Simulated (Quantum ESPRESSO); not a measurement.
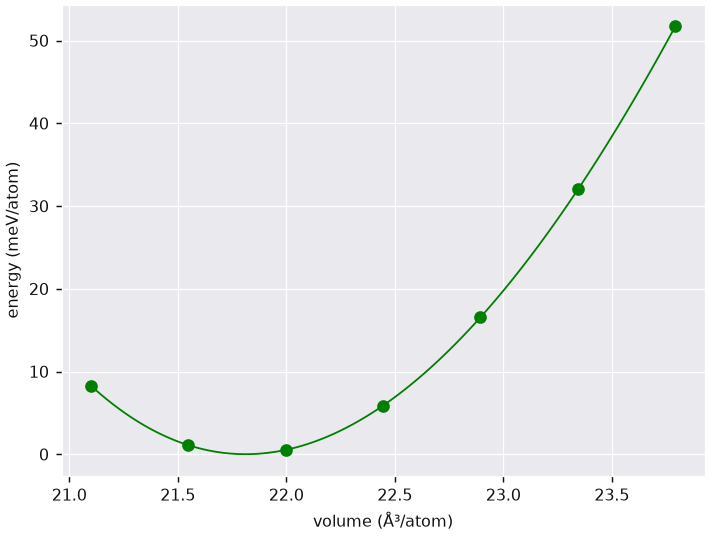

The picture above shows the energy against volume for La₂O₃, space group P-62m (No. 189).

Structure:
```
CELL_PARAMETERS angstrom
6.26678 0.00000 0.00000
-3.13339 5.42719 0.00000
0.00000 0.00000 3.29977
ATOMIC_POSITIONS crystal
La 0.66667 0.33333 0.50000
La 0.33333 0.66667 0.50000
O 0.50801 0.00000 0.00000
O 0.00000 0.50801 0.00000
O 0.49199 0.49199 0.00000
```

Calculation (Quantum ESPRESSO 7.5): plane-wave DFT, no spin polarisation; energies at scaled volumes of the given cell, shape and fractions fixed, counted from the fit's minimum, third-order Birch-Murnaghan fit. Level: LDA.

k mesh 5×5×8; occupations Fermi–Dirac; smearing width 0.05 eV; potentials GBRV 1.5 LDA; wave cutoff 612.3 eV; density cutoff 4898 eV.

From this curve and the settings, what does the calculation give for the pressure at the same points?

The pressure falls from 3.75 GPa at volume 21.10 Å³/atom to −7.81 GPa at 23.79 Å³/atom, and changes sign near 21.80 Å³/atom.

```json
{"volume (Å³/atom)": "21.10", "pressure (GPa)": "3.75"}
{"volume (Å³/atom)": "21.55", "pressure (GPa)": "1.26"}
{"volume (Å³/atom)": "22.00", "pressure (GPa)": "-0.97"}
{"volume (Å³/atom)": "22.45", "pressure (GPa)": "-2.97"}
{"volume (Å³/atom)": "22.89", "pressure (GPa)": "-4.76"}
{"volume (Å³/atom)": "23.34", "pressure (GPa)": "-6.37"}
{"volume (Å³/atom)": "23.79", "pressure (GPa)": "-7.81"}
```

Keep in mind: shape and atomic fractions are frozen while scaling, which makes layered, chain and framework solids too stiff.

The LDA equation of state behind this (5 atoms in its input) needed 7.9 min of wall time on 2 MPI ranks of Intel Xeon Platinum 8375C (Ice Lake). Command: `OMP_NUM_THREADS=1 mpirun -n 2 pw.x -nk 2 -in pw.in > pw.out`. The host was shared, so the time is rough.
